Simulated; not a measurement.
Si31Sb (cell with a defect)

```
Sb Si
1.0
    -5.47009   -5.47009   -5.47009
     5.47009    5.47009   -5.47009
     5.47009   -5.47009    5.47009
Sb Si
1 31
Cartesian
  4.1026 -1.3675 -4.1026
  4.0875 -4.1329 -1.3372
  6.8680 -1.3525 -1.3372
  -1.3675 -1.3675 -4.1026
  6.8073 -4.0722 1.3525
  4.1026 4.1026 -4.1026
  -1.3826 -4.0722 -1.3979
  1.3372 -1.3826 -1.3372
  -1.3525 -4.0722 -6.8073
  1.3372 -1.3525 -6.8680
  1.3979 -4.0722 1.3826
  4.1026 -1.3675 1.3675
  1.3372 -4.1329 -4.0875
  4.1176 -4.1329 4.0722
  1.3979 -6.8527 -1.3979
  -4.0722 -4.1329 -4.1176
  5.5880 -2.8530 -2.6171
  -0.0024 -0.0123 -5.4578
  2.7473 2.7375 -5.4578
  -0.0024 -2.7228 -2.7473
  2.6171 0.1179 -2.6171
  5.4578 2.7375 -2.7473
  0.1179 -5.3522 -0.1179
  2.7473 -2.7228 0.0024
  5.4578 -0.0123 0.0024
  2.6171 -2.8530 -5.5880
  2.7375 -5.4823 2.7228
  -0.0123 -8.1929 -2.7375
  2.7473 -5.4725 -2.7473
  5.4578 -5.4725 -5.4578
  2.7375 -8.1929 0.0123
  -2.7228 -5.4823 -2.7375
```

Spin-polarised.

Method: DFT PBE, scalar-relativistic, plane waves, PAW.

**What can the converged valence pseudo-density and electron localisation function tell about the bonding?**

Si–Si (2.35 Å): the density is about 0.57 e/Å³ at the midpoint; the ELF peaks at about 0.95 between the atoms.
Si–Sb (2.57 Å): ρ at the midpoint is about 0.5 e/Å³; the ELF peaks at about 0.90 between the atoms.

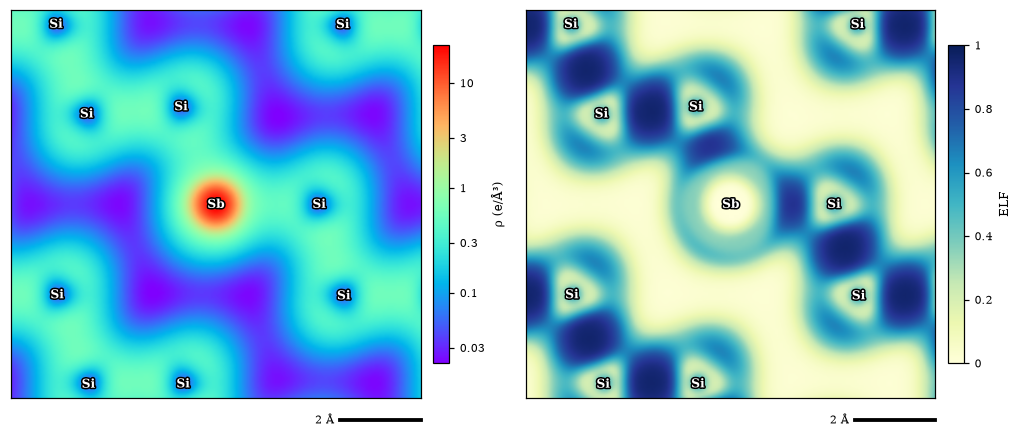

Computed valence pseudo-density and electron localisation function on the (010) plane of the calculation cell, in this order. 

In a PAW calculation such maps are meaningful between the atoms, not at the nuclei.

Cost: the PBE relaxation behind this (32 atoms in its input) took 28 s on 8 threads of Arm Neoverse V1, with a peak memory of 1.6 GiB. The command was `dft run input.yaml --threads 8 --pin off --max-ram 16384MiB --backend cpu --events-out ev --progress --plain --runs-dir out`. The host was shared, and the program was a development build.
